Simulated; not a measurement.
## A series of single points on GaN

System: GaN (I4mm, 2 atoms in the cell).
Method: DFT r2SCAN, scalar-relativistic, plane waves, PAW, no spin polarisation.

The 6 runs differ only in the geometry, by a shift of atoms along one path in a fixed cell. The shift s is measured from run 4: Ga1 moves along the Cartesian direction (0.00, 0.00, 1.00). The structure derives from a Materials Project entry.

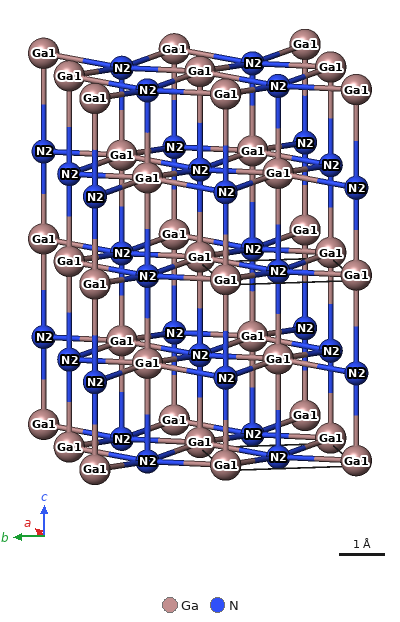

Figure 1. The structure of run 4 (ball-and-stick view of the cell 2 times as large as that of the calculation, set on its symmetry axes, repeated 2 × 2 × 2, seen at an oblique angle; atoms are numbered from 1 in the order of the input).

### Input of run 4
```yaml
crystal:
  lattice:
    - [0.0, 2.135235, 2.135235]
    - [2.135235, 0.0, 2.135235]
    - [2.135235, 2.135235, 0.0]
  atoms:
    - { symbol: Ga, position: [-0.0292707828, -0.0292707828, 0.0292707828] }
    - { symbol: "N", position: [0.5, 0.5, 0.5] }
basis:
  ecutwfc: 500
kpoints:
  mp_grid: { grid: [12, 12, 12] }
hamiltonian:
  xc: r2scan
scf:
  occupations: { method: gaussian, width: 0.05 }
output:
  forces: true
  stress: true
  eigenvalues: true
```

Command:
```bash
dft run input.yaml --threads 1 --pin off --max-ram 2560MiB --backend cpu --events-out ev --progress --plain --runs-dir out
```

Run 5 differs from it as follows:
```diff
-    - { symbol: Ga, position: [-0.0292707828, -0.0292707828, 0.0292707828] }
+    - { symbol: Ga, position: [-0.0146353914, -0.0146353914, 0.0146353914] }
```

### Results, with one run withheld

```csv
run,shift s of Ga1 (Å),"free energy per atom, from the lowest run given (meV)",pressure (GPa),gap on the mesh (eV),force along the path (eV/Å)
1,−0.2500,180.18,10.38,0.99,3.466
2,−0.1875,94.04,3.94,0.96,2.129
3,−0.0625,14.23,−4.35,0.92,0.643
4,0.0000,0.00,−6.68,0.91,0.300
5,0.0625,?,?,?,?
6,0.3750,42.65,−0.88,0.94,−1.223
```

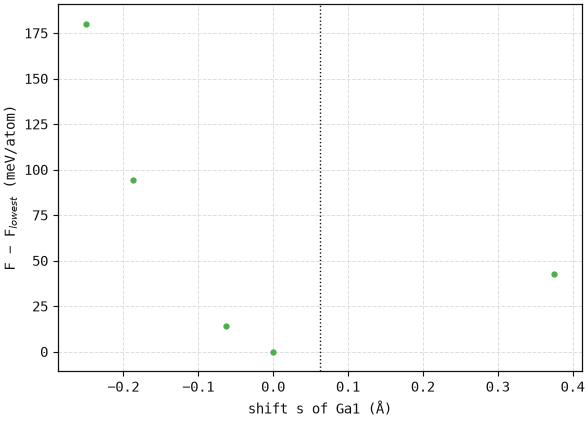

Figure 2. Free energy per atom of the runs given; the dotted line marks run 5.

Estimate the energy of run 5 from the others.

A cubic polynomial in the coordinate, fitted to the 5 runs given, misses them by at most 2.24 meV per atom. With x = s + 0.0250, it reads F = 3.6309 − 141.67 x + 2034.3 x² − 3591.1 x³ (meV per atom). At run 5 it gives 4.40 meV per atom, and the run itself gives −6.13. The slope of the fit gives a force −dF/ds of −0.264 eV/Å along the path (summed over the atoms that move), and the printed forces give 0.112 eV/Å. The fit has its minimum at s = 0.0138 Å. The gap on the mesh lies between 0.91 eV (run 5) and 0.99 eV (run 1); run 5 has 0.91 eV. These are gaps of this functional on this mesh, which can miss the band edges; they aren't the measured gap.

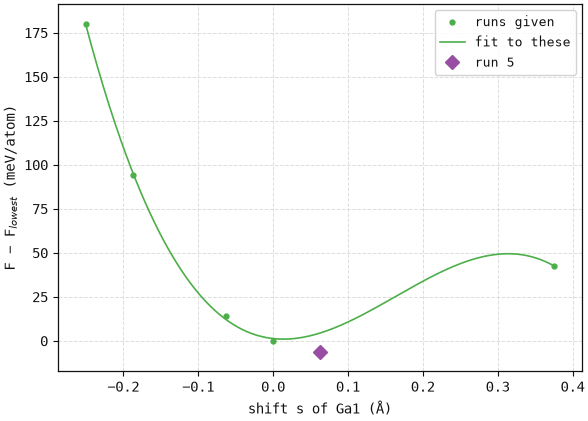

Figure 3. The fit and the withheld run.

### Output, shortened to warnings, some set-up lines, iterations and results (run 5)
```
Basis set: ecut = 500 eV, 531 PW (Γ), exchange–correlation on 96×96×96 points (64 copies of the dense FFT grid, shifted against one another)
Symmetry: 8 space group operations
k-points: 163 of 1728 (time reversal used)
Initial density: superposition of atomic densities (neutral atoms: chi_scale 0, normalization atom), corrected by the library's trained network
[...]
SCF iter   1: F=—  HF=-4175.364909 eV  |F-HF|=—  |Δ(HF+E_count)|=         —  Δρ=1.66e-2  dr2=2.01e-2  dr2_τ=8.33e-2  ethr=1.77e-3  ⟨swp⟩=4.4  Hψ=10746  notcnv=0
SCF iter   2: F=—  HF=-4175.414027 eV  |F-HF|=—  |Δ(HF+E_count)|=   4.91e-2  Δρ=6.71e-3  dr2=4.26e-3  dr2_τ=7.87e-5  ethr=1.12e-4  ⟨swp⟩=2.1  Hψ=5559  notcnv=0
SCF iter   3: F=—  HF=-4175.414609 eV  |F-HF|=—  |Δ(HF+E_count)|=   5.82e-4  Δρ=3.87e-3  dr2=1.10e-3  dr2_τ=9.90e-5  ethr=2.37e-5  ⟨swp⟩=2.0  Hψ=3891  notcnv=0
SCF iter   4: F=—  HF=-4175.414534 eV  |F-HF|=—  |Δ(HF+E_count)|=   7.43e-5  Δρ=1.03e-3  dr2=1.86e-4  dr2_τ=4.78e-5  ethr=6.12e-6  ⟨swp⟩=2.5  Hψ=3564  notcnv=0
SCF iter   5: F=—  HF=-4175.414498 eV  |F-HF|=—  |Δ(HF+E_count)|=   3.68e-5  Δρ=1.63e-4  dr2=5.10e-6  dr2_τ=3.27e-7  ethr=1.03e-6  ⟨swp⟩=2.1  Hψ=2714  notcnv=0
SCF iter   6: F=—  HF=-4175.414497 eV  |F-HF|=—  |Δ(HF+E_count)|=   9.52e-7  Δρ=1.18e-4  dr2=2.86e-6  dr2_τ=1.89e-7  ethr=2.83e-8  ⟨swp⟩=2.0  Hψ=3347  notcnv=0
SCF iter   7: F=—  HF=-4175.414496 eV  |F-HF|=—  |Δ(HF+E_count)|=   5.09e-7  Δρ=6.01e-5  dr2=7.45e-7  dr2_τ=8.03e-9  ethr=1.59e-8  ⟨swp⟩=1.0  Hψ=2119  notcnv=0
SCF iter   8: F=-4175.414496 eV  HF=-4175.414496 eV  |F-HF|=2.81e-8  |Δ(HF+E_count)|=   1.59e-7  Δρ=1.40e-5  dr2=4.19e-8  dr2_τ=3.62e-10  ethr=5.56e-10  ⟨swp⟩=3.0  Hψ=7706  …
SCF 1 converged in 8 iterations: F = -4175.414496 eV  dr2 = 4.19e-8
SCF converged after 8 iterations
Free energy (F): -4175.414496 eV
Harris-Foulkes:  -4175.414496 eV  (|F-HF|=2.81e-8)
Internal energy: -4175.414496 eV  (E = F + TS)
E sigma→0 (E₀):  -4175.414496 eV
Fermi energy:    12.865628 eV
--- Per-component energies (eV) ---
  E_band       = 27.681567
  E_kinetic    = 246.785687
  E_local      = -1696.931119  (includes V_loc(G=0)·N_el)
  E_nonlocal   = 479.320315
  E_hartree    = 796.366004
  E_xc         = -120.990394
  E_vxc        = -142.290240  (∫ρ·V_xc dr)
  E_paw        = -2141.239816  (= ΣΔE_a)
  E_vpaw       = -459.470206  (= ΣTr[D̂ρ^β])
  E_aug_tail   = -0.000028  (compensation charges beyond the density's cutoff)
  E_vtau       = 7.536548  (kinetic-family band-sum trace: ∫τ·v_τ [+ j·A + Jᵃ·Aᵃ] dr)
  E_ewald      = -1738.042511
  E_core_change = -0.682634  (= ΣΔE_core)
  E_smearing   = -0.000000  (= −TS)
  E_closure    = -0.000000  (closes the sum)
  Σ components = -4175.414496   (vs F -4175.414496, Δ=0.00e0)
--- Forces (eV/Å), atoms counted from 1 ---
  atom   1  Ga     0.00000000     0.00000000     0.11150870
  atom   2  N      0.00000000     0.00000000    -0.11150797
  max |Σ_I F_I| component: 7.31e-7 eV/Å
--- Stress (GPa, compression-positive) ---
       -8.586521       0.000000       0.000000
        0.000000      -8.586521       0.000000
        0.000000       0.000000      -6.896354
  P = ⅓ Tr σ = -8.0231 GPa (-80.231 kbar)
```

Time and hardware: 6 timed runs behind this (r2SCAN single point; inputs of 2 atoms) took 8.3 to 10 s of wall time each (median 8.6 s), on one thread of Intel Xeon at 2.7 GHz. The hosts were shared, so the times are rough. The program was a development build.
